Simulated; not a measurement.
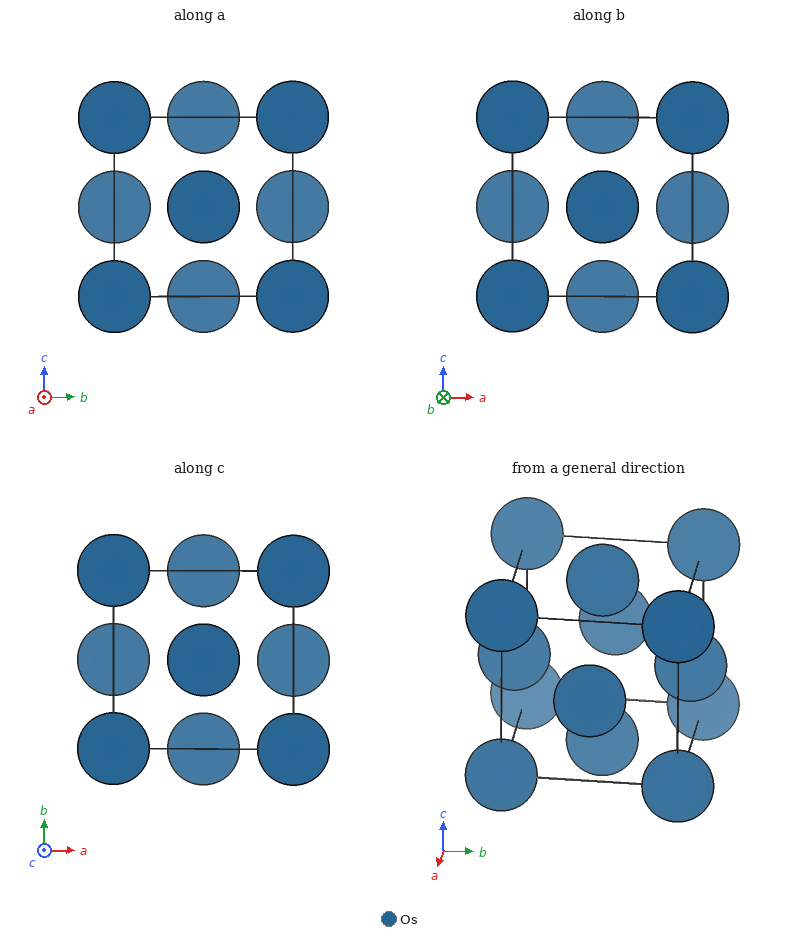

Spheres-only drawing of the structure, looking along the a axis, along the b axis, along the c axis and from a general direction. The wireframe shows the drawn cell (a repeat of the simulation cell).

Unit-cell dimensions: a = 3.847 Å, b = 3.808 Å, c = 3.828 Å, α = 89.86°, β = 90.27°, γ = 90.25°.

**How many atoms are there in one cell?**

4 (osmium), counting shared atoms by their share.

**If the small displacements are ignored, what structure is it?**

Strictly the space group is P-1 (No. 2, within 0.01 Å). It is a distorted form of a face-centred cubic structure, space group Fm-3m (No. 225) within 0.25 Å: face-centred cubic (Cu type).

The structure was taken from a structure as deposited in the Crystallography Open Database. The cell was then strained or its atoms displaced on purpose. It was run through an electronic-structure code as a DFT input.

At this level of theory the cell isn't at rest (compressed, at 9 GPa), so its distances can differ from those at equilibrium, the more so the softer the solid.

Timing: the PBE single point behind this took 9 s on one thread (processor not recorded). The command was `dft run input.yaml --threads 1 --pin off --max-ram 1331MiB --backend cpu --events-out ev --progress --plain --runs-dir out`. The program was a development build.
